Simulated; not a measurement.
Geometry relaxation of SnO (part 3 of 3)

SnO (Pm-3m, 2 atoms in the cell); DFT PBE+D3(BJ), scalar-relativistic, plane waves, PAW, no spin polarisation; cutoff 420 eV, 4×4×4 k-mesh, Gaussian smearing of 0.1 eV. The structure derives from an entry of the Crystallography Open Database. It belongs to a series of runs on one base structure; here: 3 of 3 Ca taken out, relaxed.

Geometry of the input (Å; fractional positions):
```
4.7801  0.0000  0.0000
0.0000  4.7801  0.0000
0.0000  0.0000  4.7801
Sn 0.0000  0.0000  0.0000
O  0.5000  0.5000  0.5000
```

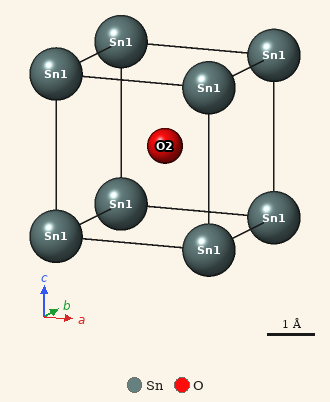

Fig. 1: The geometry at step 6 of the log (ball-and-stick view of the cell of the calculation, seen slightly off an axis; atoms are numbered from 1 in the order of the input).

The program's output, continued:
```
SCF iter   1: F=—  HF=-6590.712300 eV  |F-HF|=—  |Δ(HF+E_count)|=         —  Δρ=1.08e-4  dr2=2.31e-6  ethr=1.89e-8  ⟨swp⟩=2.3  Hψ=902  notcnv=0
preconditioner: auto → none  [insulator: Δε(μ)=0.489 eV  Ē_g=20.101 eV  σ=0.100 eV  W_gap=1.00  n_scr=6 (ndim 8)  ℏωp=30.3 eV  f_vac=0.000  D(μ)=0.00/eV (n_scr^D=0)  ε∞_Penn≈3.3]
SCF iter   2: F=—  HF=-6590.712308 eV  |F-HF|=—  |Δ(HF+E_count)|=   7.26e-6  Δρ=4.15e-5  dr2=2.98e-7  ethr=1.16e-8  ⟨swp⟩=3.0  Hψ=240  notcnv=0
iter 3 did not close the SCF: its close was put off for the readings that it lacked (scf_convergence_deferred on its scf_iter line)
SCF iter   3: F=-6590.712308 eV  HF=-6590.712308 eV  |F-HF|=6.97e-9  |Δ(HF+E_count)|=   5.11e-8  Δρ=6.93e-6  dr2=9.29e-9  ethr=1.49e-9  ⟨swp⟩=2.0  Hψ=188  notcnv=0
iter 4 did not close the SCF: its close was put off for the readings that it lacked (scf_convergence_deferred on its scf_iter line)
SCF iter   4: F=-6590.712308 eV  HF=-6590.712308 eV  |F-HF|=2.55e-10  |Δ(HF+E_count)|=   8.12e-9  Δρ=1.69e-6  dr2=5.93e-10  ethr=4.64e-11  ⟨swp⟩=2.9  Hψ=255  notcnv=0
iter 5 did not close the SCF: its close was put off for the readings that it lacked (scf_convergence_deferred on its scf_iter line)
SCF iter   5: F=-6590.712308 eV  HF=-6590.712308 eV  |F-HF|=9.09e-12  |Δ(HF+E_count)|=  4.14e-10  Δρ=2.22e-7  dr2=1.67e-11  ethr=2.96e-12  ⟨swp⟩=2.1  Hψ=180  notcnv=0
SCF iter   6: F=-6590.712308 eV  HF=-6590.712308 eV  |F-HF|=1.82e-12  |Δ(HF+E_count)|=  9.09e-13  Δρ=1.23e-8  dr2=1.73e-14  ethr=1.00e-12  ⟨swp⟩=1.0  Hψ=320  notcnv=0
SCF 12 converged in 6 iterations: F = -6590.712308 eV  dr2 = 1.73e-14
relax step  12: F+E_penalty+E_count = -6590.71230773 eV  Δ(F+E_penalty+E_count) = -3.134e-4 eV  max|allowed force component| = 1.545e-30 eV/Å  Δτ_max = 0.0000 Å  P = +0.011 GPa  Ω = 29.979 Å³  energy of the carried Pulay correction = +2.442e-4 eV  (6 SCF iters, dr2 threshold 2.00e-7 eV, accepted)
iter 1 solved again at ethr=8.09e-8 eV; its pass at ethr=3.10e-3 eV (dr2=1.62e-5 eV) is discarded
SCF iter   1: F=—  HF=-6590.712298 eV  |F-HF|=—  |Δ(HF+E_count)|=         —  Δρ=7.95e-7  dr2=1.43e-10  ethr=8.09e-8  ⟨swp⟩=2.9  Hψ=1086  notcnv=0
eigensolver tolerance schedule: the retry pair's looser diagonalisation over-reported the residual by 112944.97 of it (diagonalisation noise at an unbounded share of the residual, at the tolerance the schedule requests for it); recorded, not acted on — ethr = c·dr2/N_el stays at c = 1.0e-1
SCF iter   2: F=—  HF=-6590.712308 eV  |F-HF|=—  |Δ(HF+E_count)|=   9.29e-6  Δρ=5.05e-7  dr2=5.94e-11  ethr=1.00e-12  ⟨swp⟩=3.0  Hψ=311  notcnv=0
iter 3 did not close the SCF: its close was put off for the readings that it lacked (scf_convergence_deferred on its scf_iter line)
SCF iter   3: F=-6590.712308 eV  HF=-6590.712308 eV  |F-HF|=1.27e-11  |Δ(HF+E_count)|=  1.73e-11  Δρ=2.96e-7  dr2=2.06e-11  ethr=1.00e-12  ⟨swp⟩=1.0  Hψ=140  notcnv=0
iter 4 did not close the SCF: its close was put off for the readings that it lacked (scf_convergence_deferred on its scf_iter line)
SCF iter   4: F=-6590.712308 eV  HF=-6590.712308 eV  |F-HF|=2.73e-12  |Δ(HF+E_count)|=    0.00e0  Δρ=1.84e-7  dr2=7.77e-12  ethr=1.00e-12  ⟨swp⟩=1.0  Hψ=140  notcnv=0
iter 5 did not close the SCF: its close was put off for the readings that it lacked (scf_convergence_deferred on its scf_iter line)
SCF iter   5: F=-6590.712308 eV  HF=-6590.712308 eV  |F-HF|=1.82e-12  |Δ(HF+E_count)|=  1.82e-12  Δρ=1.39e-7  dr2=4.41e-12  ethr=1.00e-12  ⟨swp⟩=1.0  Hψ=140  notcnv=0
iter 6 did not close the SCF: its close was put off for the readings that it lacked (scf_convergence_deferred on its scf_iter line)
SCF iter   6: F=-6590.712308 eV  HF=-6590.712308 eV  |F-HF|=2.73e-12  |Δ(HF+E_count)|=  3.64e-12  Δρ=8.75e-8  dr2=1.74e-12  ethr=1.00e-12  ⟨swp⟩=1.0  Hψ=140  notcnv=0
SCF iter   7: F=-6590.712308 eV  HF=-6590.712308 eV  |F-HF|=0.00e0  |Δ(HF+E_count)|=  3.64e-12  Δρ=2.82e-8  dr2=1.81e-13  ethr=1.00e-12  ⟨swp⟩=1.1  Hψ=323  notcnv=0
SCF 13 converged in 7 iterations: F = -6590.712308 eV  dr2 = 1.81e-13
relax step  13: F+E_penalty+E_count = -6590.71230773 eV  Δ(F+E_penalty+E_count) = +0.000e0 eV  max|allowed force component| = 1.841e-30 eV/Å  Δτ_max = 0.0000 Å  P = -0.000 GPa  Ω = 29.979 Å³  stress off target by 2.12e-4 GPa  SCF on the basis re-selected at this cell (its energy is not comparable with the rows above)  (7 SCF iters)
```

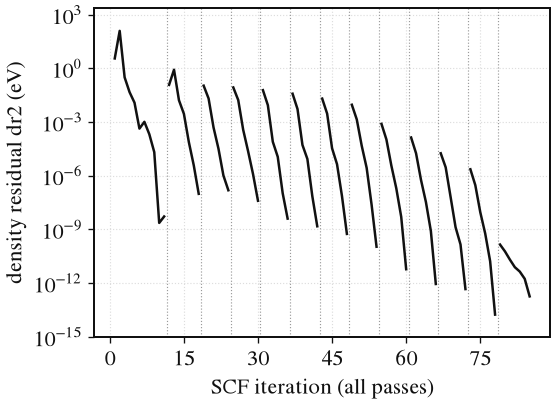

Fig. 2: Convergence of the self-consistent field: density residual dr2 against the SCF iteration. The dotted lines part the SCF passes of the relaxation: geometry steps, rejected trials and re-solves on a re-selected basis. The 13 passes take 6 to 11 iterations each, 85 in all.

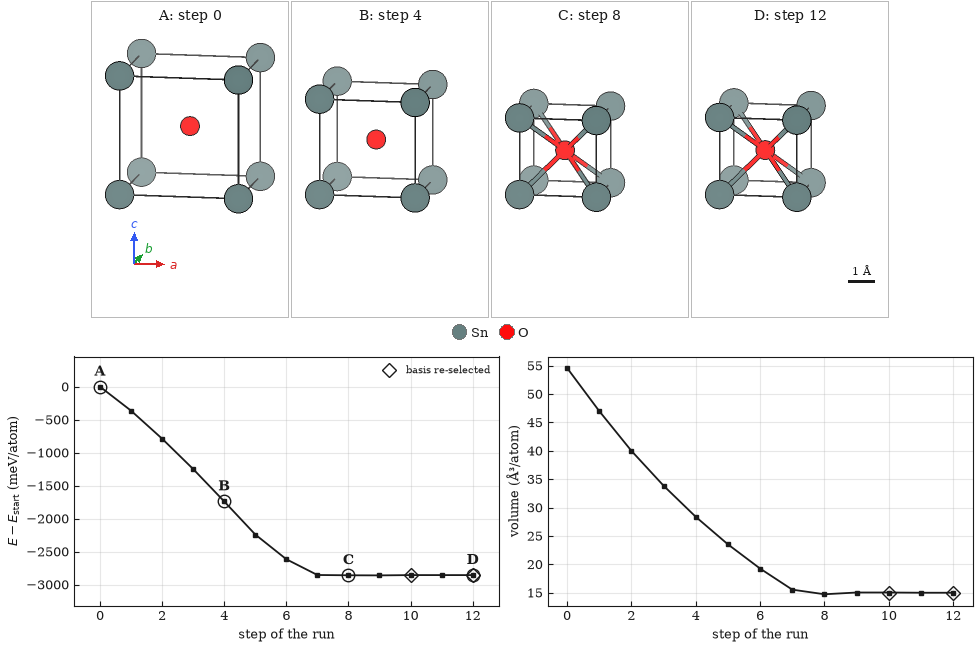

Fig. 3: Frames of the relaxation (ball-and-stick view of the cell of the calculation, seen slightly off an axis) above the curves, on which the letters mark them (the first geometry is step 0 here and step 1 in the log).

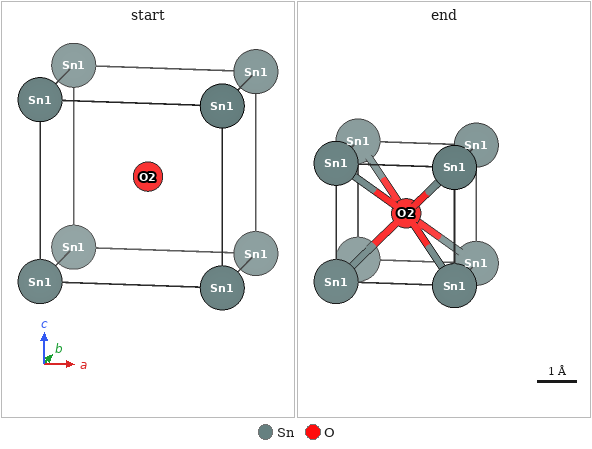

Fig. 4: Before (left) and after (right) the relaxation, at one scale (ball-and-stick view of the cell of the calculation, seen slightly off an axis). Over 10 geometry steps the energy falls by 2856 meV per atom. All forces vanish by symmetry, so only the cell relaxes. The pressure goes from −6.70 to 0.00 GPa. No atom moves by more than 0.005 Å relative to the cell. The volume changes by −72.6 %, with a = b = c 4.780 → 3.107 Å (−35.0 %). Distances before and after: Sn1–O2 4.140 → 2.690 Å. The space group stays Pm-3m (No. 221). The energy change given includes the shifts at the re-selections in mid-walk, which come without any move. A last SCF at the same geometry on a re-selected plane-wave basis shifts the energy by next to nothing (0.0 meV per atom). (Atoms are counted from 1 in the order of the input.)

```
basis re-selected at this cell: Δ(F+E_penalty+E_count) = +0.000e0 eV, ΔP = -0.012 GPa vs the last step (what re-selecting the basis moved, of the pressure what is left beyond the Pulay correction that the steps carried, after the strain that the cell walked since its last selection, with what the two solves' SCF thresholds leave and, on support functions, any second-order correction that the steps lacked; it is no measure of the basis error at this ecutwfc). This SCF's stress stands 2.12e-4 GPa from its target on what of the cell is left free (relax.cell.stress_tol is 2.40e-1 GPa) and its largest allowed force component is 1.84e-30 eV/Å (relax.f_tol is 3.25e-2 eV/Å): within both
SCF converged after 7 iterations
Free energy (F): -6590.712308 eV
Harris-Foulkes:  -6590.712308 eV  (|F-HF|=0.00e0)
Internal energy: -6590.712286 eV  (E = F + TS)
E sigma→0 (E₀):  -6590.712297 eV
Entropy (-TS):   -0.000022 eV (-0.011 meV/atom)
Fermi energy:    11.417281 eV
--- Per-component energies (eV) ---
  E_band       = -45.993401
  E_kinetic    = 358.496042
  E_local      = -912.698255  (includes V_loc(G=0)·N_el)
  E_nonlocal   = 15.039853
  E_hartree    = 533.832381
  E_xc         = -457.733247
  E_vxc        = -191.514179  (∫ρ·V_xc dr)
  E_paw        = -4289.247298  (= ΣΔE_a)
  E_vpaw       = -382.983935  (= ΣTr[D̂ρ^β])
  E_aug_tail   = 0.002322  (compensation charges beyond the density's cutoff)
  E_ewald      = -1837.849447
  E_disp       = -0.554637  (pairwise vdW)
  E_smearing   = -0.000022  (= −TS)
  E_closure    = -0.000000  (closes the sum)
  Σ components = -6590.712308   (vs F -6590.712308, Δ=0.00e0)
--- Forces (eV/Å), atoms counted from 1 ---
  atom   1  Sn    -0.00000000     0.00000000    -0.00000000
  atom   2  O      0.00000000     0.00000000     0.00000000
  max |Σ_I F_I| component: 2.63e-30 eV/Å
--- Stress (GPa, compression-positive) ---
       -0.000212       0.000000       0.000000
        0.000000      -0.000212       0.000000
        0.000000       0.000000      -0.000212
  P = ⅓ Tr σ = -0.0002 GPa (-0.002 kbar)
--- Band table (eV; the first three rows and the last of 10) ---
  k-point 0: bands = ["-10.0849", "-10.0849", "-9.7116", "-9.7116", "-9.7116", "-6.3987", "4.1986", "9.1403", "9.1403", "9.1403", "19.7443", "19.7443", "19.8059", "19.8059"]
  k-point 1: bands = ["-10.0766", "-9.9501", "-9.7588", "-9.7588", "-9.7076", "-6.0649", "3.5023", "9.4614", "9.4995", "9.4995", "15.1449", "19.4308", "19.4308", "20.4968"]
  k-point 2: bands = ["-10.0682", "-9.8152", "-9.8056", "-9.8056", "-9.7037", "-5.6806", "2.7462", "9.8983", "9.8983", "10.6192", "12.1726", "18.9212", "18.9212", "22.7499"]
  k-point 9: bands = ["-9.9165", "-9.9165", "-9.9165", "-9.6305", "-9.6305", "-4.9824", "8.3317", "8.3317", "8.3317", "10.4482", "11.6525", "11.6525", "11.6525", "24.1226"]
--- Relaxed structure (11 steps of the walk, 11 accepted, 2 SCFs on fresh bases) ---
  F+E_penalty+E_count = -6590.71230773 eV   max|allowed force component| = 1.841e-30 eV/Å   (the final SCF, on the basis selected at the relaxed cell)
  cell:  # Å, volume = 29.9792 Å³
    - [3.106512834782547, 3.3784021107792765e-33, -8.514215295811904e-33]
    - [6.973471340302117e-33, 3.106512834782546, 2.5679065925163148e-34]
    - [-7.487052658805378e-33, 0.0, 3.106512834782547]
  atoms:
    - { symbol: Sn, position: [-1.1079917057335279e-34, -9.233264214423332e-36, -1.0072651870292941e-35] }
    - { symbol: O, position: [0.5, 0.5, 0.5] }
```

Trajectory as extended XYZ (Å, eV, eV/Å), 13 frames, from step=1 to step=13:
```
2
Lattice="4.7801 0.0000 0.0000 0.0000 4.7801 0.0000 0.0000 0.0000 4.7801" Properties=species:S:1:pos:R:3:forces:R:3 step=1 energy=-6584.99970 pressure_GPa=-6.70
Sn    0.0000    0.0000    0.0000    0.0000   0.0000   0.0000
O     2.3900    2.3900    2.3900    0.0000   0.0000   0.0000
2
Lattice="4.5471 0.0000 0.0000 0.0000 4.5471 0.0000 0.0000 0.0000 4.5471" Properties=species:S:1:pos:R:3:forces:R:3 step=2 energy=-6585.72757 pressure_GPa=-8.48
Sn    0.0000    0.0000    0.0000    0.0000   0.0000   0.0000
O     2.2735    2.2735    2.2735    0.0000   0.0000   0.0000
2
Lattice="4.3088 0.0000 0.0000 0.0000 4.3088 0.0000 0.0000 0.0000 4.3088" Properties=species:S:1:pos:R:3:forces:R:3 step=3 energy=-6586.57646 pressure_GPa=-10.72
Sn    0.0000    0.0000    0.0000    0.0000   0.0000   0.0000
O     2.1544    2.1544    2.1544    0.0000   0.0000   0.0000
2
Lattice="4.0758 0.0000 0.0000 0.0000 4.0758 0.0000 0.0000 0.0000 4.0758" Properties=species:S:1:pos:R:3:forces:R:3 step=4 energy=-6587.49676 pressure_GPa=-12.93
Sn    0.0000    0.0000    0.0000    0.0000   0.0000   0.0000
O     2.0379    2.0379    2.0379    0.0000   0.0000   0.0000
2
Lattice="3.8428 0.0000 0.0000 0.0000 3.8428 0.0000 0.0000 0.0000 3.8428" Properties=species:S:1:pos:R:3:forces:R:3 step=5 energy=-6588.47894 pressure_GPa=-15.66
Sn    0.0000    0.0000    0.0000    0.0000   0.0000   0.0000
O     1.9214    1.9214    1.9214    0.0000   0.0000   0.0000
2
Lattice="3.6097 0.0000 0.0000 0.0000 3.6097 0.0000 0.0000 0.0000 3.6097" Properties=species:S:1:pos:R:3:forces:R:3 step=6 energy=-6589.48182 pressure_GPa=-17.05
Sn    0.0000    0.0000    0.0000    0.0000   0.0000   0.0000
O     1.8049    1.8049    1.8049    0.0000   0.0000   0.0000
2
Lattice="3.3767 0.0000 0.0000 0.0000 3.3767 0.0000 0.0000 0.0000 3.3767" Properties=species:S:1:pos:R:3:forces:R:3 step=7 energy=-6590.23134 pressure_GPa=-13.80
Sn    0.0000    0.0000    0.0000    0.0000   0.0000   0.0000
O     1.6884    1.6884    1.6884    0.0000   0.0000   0.0000
2
Lattice="3.1437 0.0000 0.0000 0.0000 3.1437 0.0000 0.0000 0.0000 3.1437" Properties=species:S:1:pos:R:3:forces:R:3 step=8 energy=-6590.70939 pressure_GPa=-3.05
Sn    0.0000    0.0000    0.0000    0.0000   0.0000   0.0000
O     1.5718    1.5718    1.5718    0.0000   0.0000   0.0000
2
Lattice="3.0879 0.0000 0.0000 0.0000 3.0879 0.0000 0.0000 0.0000 3.0879" Properties=species:S:1:pos:R:3:forces:R:3 step=9 energy=-6590.71794 pressure_GPa=2.30
Sn    0.0000    0.0000    0.0000    0.0000   0.0000   0.0000
O     1.5439    1.5439    1.5439    0.0000   0.0000   0.0000
2
Lattice="3.1093 0.0000 0.0000 0.0000 3.1093 0.0000 0.0000 0.0000 3.1093" Properties=species:S:1:pos:R:3:forces:R:3 step=10 energy=-6590.72122 pressure_GPa=-0.01
Sn    0.0000    0.0000    0.0000    0.0000   0.0000   0.0000
O     1.5547    1.5547    1.5547    0.0000   0.0000   0.0000
2
Lattice="3.1093 0.0000 0.0000 0.0000 3.1093 0.0000 0.0000 0.0000 3.1093" Properties=species:S:1:pos:R:3:forces:R:3 step=11 energy=-6590.71199 pressure_GPa=-0.28
Sn    0.0000    0.0000    0.0000    0.0000   0.0000   0.0000
O     1.5547    1.5547    1.5547    0.0000   0.0000   0.0000
2
Lattice="3.1065 0.0000 0.0000 0.0000 3.1065 0.0000 0.0000 0.0000 3.1065" Properties=species:S:1:pos:R:3:forces:R:3 step=12 energy=-6590.71231 pressure_GPa=0.01
Sn    0.0000    0.0000    0.0000    0.0000   0.0000   0.0000
O     1.5533    1.5533    1.5533    0.0000   0.0000   0.0000
2
Lattice="3.1065 0.0000 0.0000 0.0000 3.1065 0.0000 0.0000 0.0000 3.1065" Properties=species:S:1:pos:R:3:forces:R:3 step=13 energy=-6590.71231 pressure_GPa=-0.00
Sn    0.0000    0.0000    0.0000    0.0000   0.0000   0.0000
O     1.5533    1.5533    1.5533    0.0000   0.0000   0.0000
```

The PBE+D3(BJ) cell relaxation behind this (2 atoms in its input) took 16 s (wall time) on 2 threads of AMD EPYC (Zen 3), with a peak memory of 0.35 GiB. The command was `dft run input.yaml --threads 2 --pin off --max-ram 5120MiB --backend cpu --events-out ev --progress --plain --runs-dir out`. The host was shared, so the time is rough. The program was a development build.
